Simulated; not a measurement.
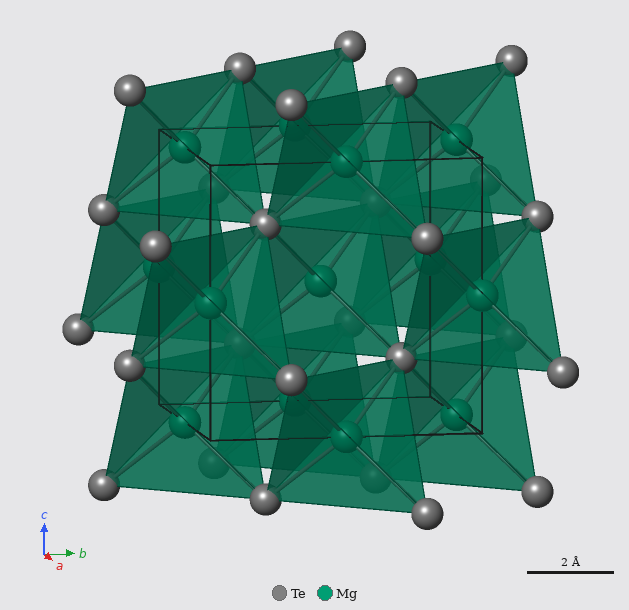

Drawn in the polyhedral manner and seen slightly off an axis. The edges of the drawn cell (a repeat of the simulation cell) are marked. Some atoms of the next cells are drawn as well.

MgTe, a = 6.467 Å, b = 6.467 Å, c = 6.466 Å, α = 90.00°, β = 90.00°, γ = 91.22°. Strictly the space group is Imm2 (No. 44, within 0.01 Å). It is a distorted form of a face-centred cubic structure, space group F-43m (No. 216) within 0.25 Å: zinc blende (sphalerite type). The initial geometry was a structure listed in the Materials Project. The cell was then strained or its atoms displaced on purpose. It was run through an electronic-structure code as a DFT input.

This one geometry was computed with an electronic-structure code (DFT, plane waves, PAW) at three levels of theory: PBE, r2SCAN and HSE06. It was relaxed with r2SCAN and then strained.

How does the band gap change with the level of theory?

Answer. PBE: a gap of 2.35 eV, direct; r2SCAN: a gap of 3.03 eV, direct; HSE06: a gap of 3.19 eV, direct.

Collect the results in a table.

Answer.
| level | cutoff (eV) | k-mesh of the run's cell | gap (eV) | pressure (GPa) |
| --- | --- | --- | --- | --- |
| PBE | 420 | 8×8×8 | 2.35 | 0.7 |
| r2SCAN | 500 | 8×8×8 | 3.03 | 0.0 |
| HSE06 | 420 | 6×6×6 | 3.19 | 0.0 |

Gaps are taken on the k-mesh, the band path or extra points of each run.

Wall time of the runs with 2 atoms in the input: PBE single point, 2.7 s; r2SCAN single point, 6.2 s; HSE06 single point, 44 s. They ran on 4 threads of Arm Neoverse V2. Launch command: `dft run input.yaml --threads 4 --pin off --max-ram 5529MiB --backend cpu --events-out ev --progress --plain --runs-dir out`. The times give a sense of scale, and aren't a controlled comparison. The hosts were shared with other jobs. The program was a development build.
